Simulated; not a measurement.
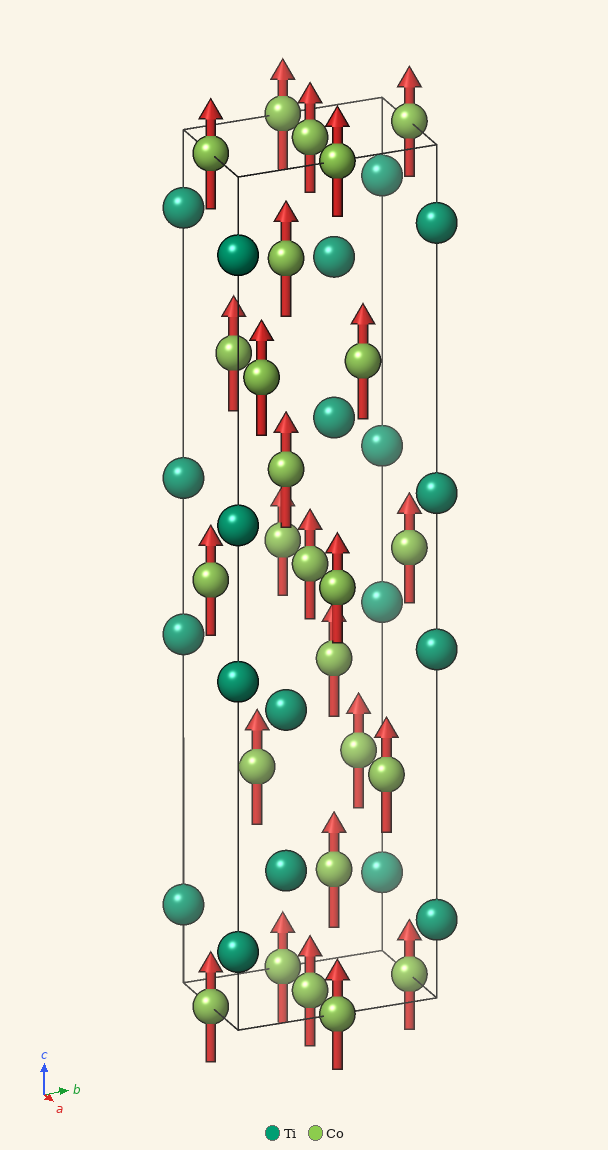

The image is a spheres-only drawing of a crystal, viewed slightly off an axis. The frame is the simulation cell; atoms at its boundary are shown with their periodic copies. Arrows are the site magnetic moments above 0.25 μB; longer means larger, and red and blue are up and down (without spin-orbit coupling the axis itself is arbitrary).

This is the state reached for TiCo$_{2}$. Computational set-up: DFT PBEsol, scalar-relativistic, plane waves, PAW, plane waves up to 420 eV, k-points on a 12×12×4 grid, Gaussian smearing of 0.1 eV, collinear spins.

Question: What is the magnetic arrangement?

Answer: Parallel main moments (within this cell). Site moments: 16 Co +0.3 to +0.4 μB. The net spin moment of the whole cell is 4.0 μB, including what lies between the atoms and on sites without an arrow.

The starting point was a structure listed in the Materials Project. The final geometry of a relaxation with DFT PBEsol, scalar-relativistic, plane waves, PAW is shown.

The PBEsol cell relaxation behind this (24 atoms in its input) needed 14 min of wall time on 4 threads of Intel Xeon Platinum 8375C (Ice Lake), with a peak memory of 5.4 GiB. The host was shared with other jobs. The program was a development build.
